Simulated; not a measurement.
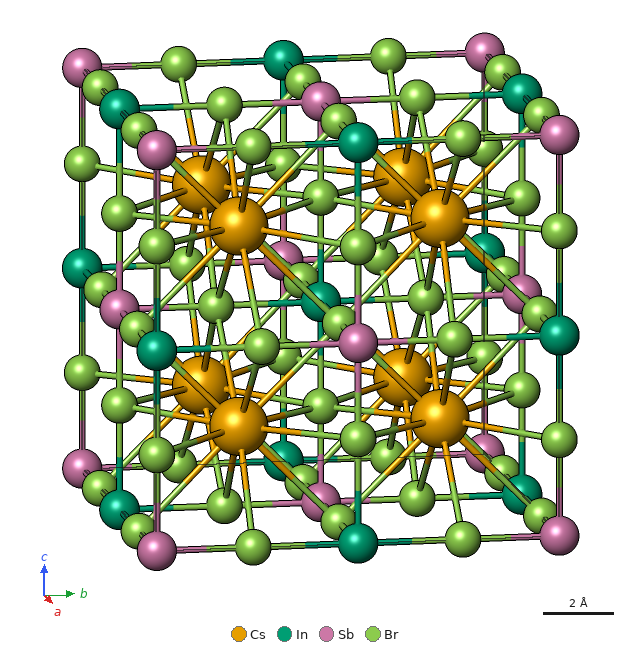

The image is a ball-and-stick drawing of a crystal, viewed slightly off an axis. Atoms at the boundary of the conventional unit cell (the box) are drawn once for each face, edge or corner they touch.

The lattice constants are a = 11.835 Å, b = 11.835 Å, c = 11.835 Å, α = 90.00°, β = 90.00°, γ = 90.00°.

Bonds shown: Br–Cs up to 4.73 Å, Br–In up to 3.41 Å, Br–Sb up to 3.37 Å (cut-off distances).

The composition is Cs₂InSbBr₆.

**Which Bravais lattice does it have?**

Face-centred cubic.

**What is the coordination of Cs?**

Twelve Br in a cuboctahedral arrangement at about 4.2 Å.

**How many neighbours does In have, and of what kind?**

Each In has six Br in an octahedral arrangement at about 3.1 Å.

**What kind of network do the bonds form?**

The bonds build a three-dimensional framework.

The structure comes from a structure listed in the Materials Project. Earlier steps of the study may have refined or changed the cell and positions. The program was used for an electronic-structure calculation on it.

Run time: the PBEsol single point behind this (10 atoms in its input) took 6.9 s (wall time) on 2 threads of Arm Neoverse V1, with a peak memory of 0.81 GiB. The command was `dft run input.yaml --threads 2 --pin off --max-ram 5120MiB --backend cpu --events-out ev --progress --plain --runs-dir out`. The host was shared, and the program was a development build.
